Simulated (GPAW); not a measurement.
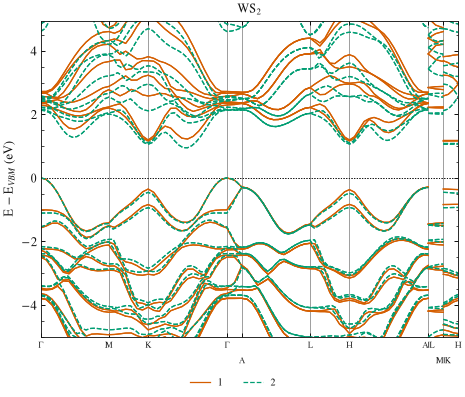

Band structures of WS$_{2}$, space group P6_3/mmc (No. 194), 6 atoms in the cell (a = 3.180 Å, c = 12.500 Å (hexagonal axes)), by two methods on the same cell. Each is counted from its own valence-band top.

Which curve is which? The methods: mBEEF+SOC, C09-vdW+SOC.

Answer. 1 is mBEEF+SOC; 2 is C09-vdW+SOC. mBEEF+SOC gives a gap of 1.16 eV along the path and C09-vdW+SOC gives a gap of 0.95 eV along the path.

Settings. mBEEF+SOC: GPAW PAW data sets (gpaw-data 1.2.1), spin-orbit coupling, no magnetisation, 6×6×2 k mesh, 600 eV cutoff, Fermi-Dirac smearing of 0.05 eV (GPAW 26.7.0). C09-vdW+SOC: GPAW PAW data sets (gpaw-data 1.2.1), spin-orbit coupling, no magnetisation, 6×6×2 k mesh, 600 eV cutoff, Fermi-Dirac smearing of 0.05 eV (GPAW 26.7.0).

The k mesh is coarse. Spin-orbit coupling was added after a scalar SCF, so levels and gaps hold it while energy, forces, pressure and moments don't. This program's spin-orbit splittings come out too wide for heavy elements. The PAW data sets were made with another functional. LDA, GGA and most meta-GGA functionals understate gaps.

Wall times with 6 atoms in the input: C09-vdW band structure, 4.4 min; mBEEF band structure, 8.9 min. They ran on one thread of Arm Neoverse V2. The times give a sense of scale, and aren't a controlled comparison. The hosts were shared with other jobs, which can slow a run.
